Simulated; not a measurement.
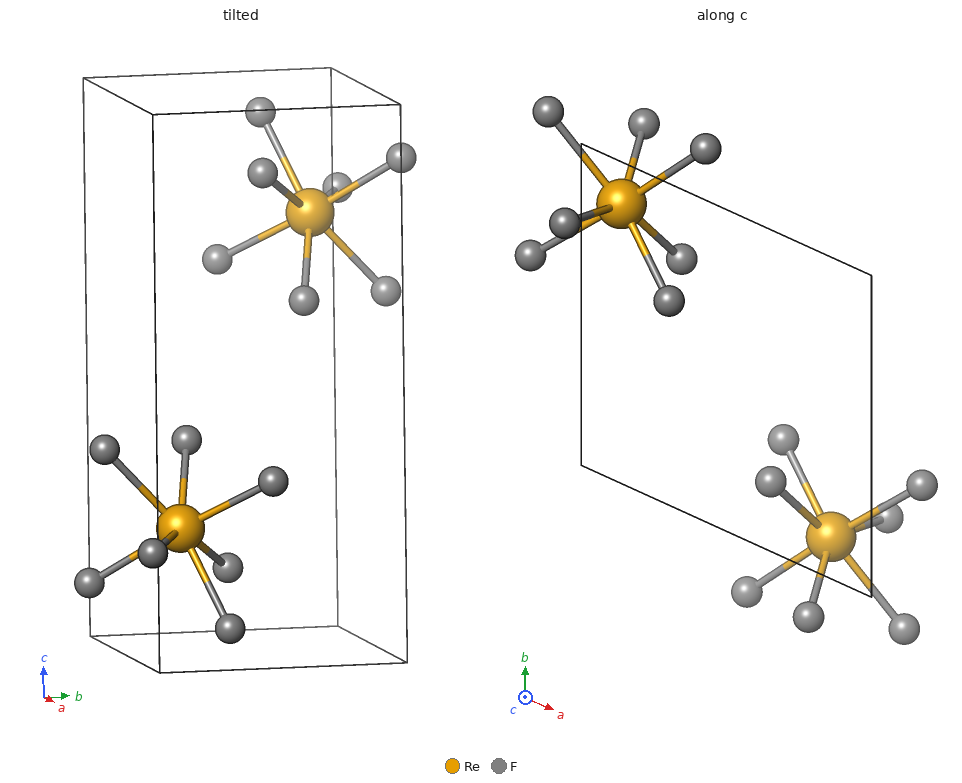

Ball-and-stick drawing of the structure, looking slightly off an axis and along the c axis. Thin lines show the conventional unit cell, with boundary atoms drawn in all their periodic places. Finite groups of bonded atoms are drawn whole.

Cell parameters: a = 5.06 Å, b = 5.10 Å, c = 9.15 Å, α = 91.07°, β = 93.16°, γ = 114.33°.

Read off the composition.

ReF$_{7}$. The cell holds 2 Re, 14 F, counting shared atoms by their share.

Give the space group.

P-1 (No. 2).

What are the neighbours of F?

One Re at about 1.8 to 1.9 Å.

What are the neighbours of Re?

Seven F at about 1.8 to 1.9 Å.

What extended units do the bonds make?

The bonds build separate ReF7 groups.

The starting point was a structure listed in the Materials Project. Earlier steps of the study may have refined or changed the cell and positions. It was run through an electronic-structure code as a DFT input.

Run time: the run behind this (16 atoms in its input) took 1.7 min on one thread of Arm Neoverse V2. The host was shared with other jobs. The program was a development build.
